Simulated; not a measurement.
System: Zr2AlC.

Space group P6_3/mmc. The cell comes from a database of computed structures, not from a measurement.

```cif
data_structure
_symmetry_space_group_name_H-M 'P 1'
_symmetry_Int_Tables_number 1
_cell_length_a 3.3194
_cell_length_b 3.3194
_cell_length_c 14.5820
_cell_angle_alpha 90.000
_cell_angle_beta 90.000
_cell_angle_gamma 120.000
_cell_volume 139.14
loop_
_atom_site_label
_atom_site_type_symbol
_atom_site_fract_x
_atom_site_fract_y
_atom_site_fract_z
_atom_site_occupancy
Zr1 Zr 0.33333 0.66667 0.08676 1
Zr2 Zr 0.66667 0.33333 0.58676 1
Zr3 Zr 0.66667 0.33333 0.91324 1
Zr4 Zr 0.33333 0.66667 0.41324 1
Al1 Al 0.33333 0.66667 0.75000 1
Al2 Al 0.66667 0.33333 0.25000 1
C1 C 0.00000 0.00000 0.00000 1
C2 C 0.00000 0.00000 0.50000 1
```

The calculation used DFT PBE, scalar-relativistic, plane waves, PAW.

> Which states lie at the band edges, or at the Fermi level if it is a metal?

The calculation finds no gap at the Fermi level.
The states at the Fermi level: Zr 4d (75 %) and Al 3p (15 %) by Löwdin projection on a minimal orbital set; in space Zr about 60 %, Al about 30 % and C about 10 %.

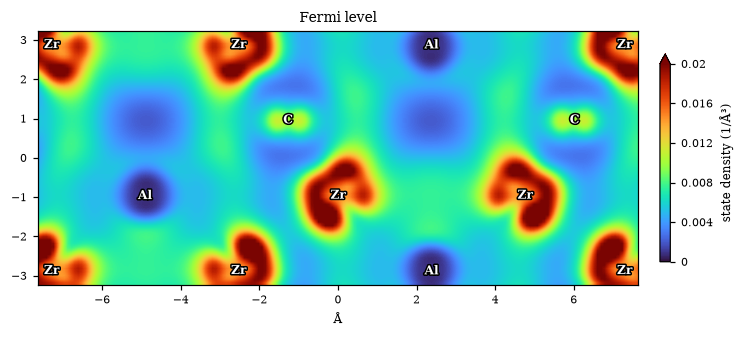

Computed densities of these states (window −0.25 to +0.25 eV about the Fermi level) on the (110) plane of the conventional cell.

In a PAW calculation such maps are meaningful between the atoms, not at the nuclei.

The run took 16 s on 2 threads of Arm Neoverse N1, with other jobs on the host, peak memory 0.54 GiB.
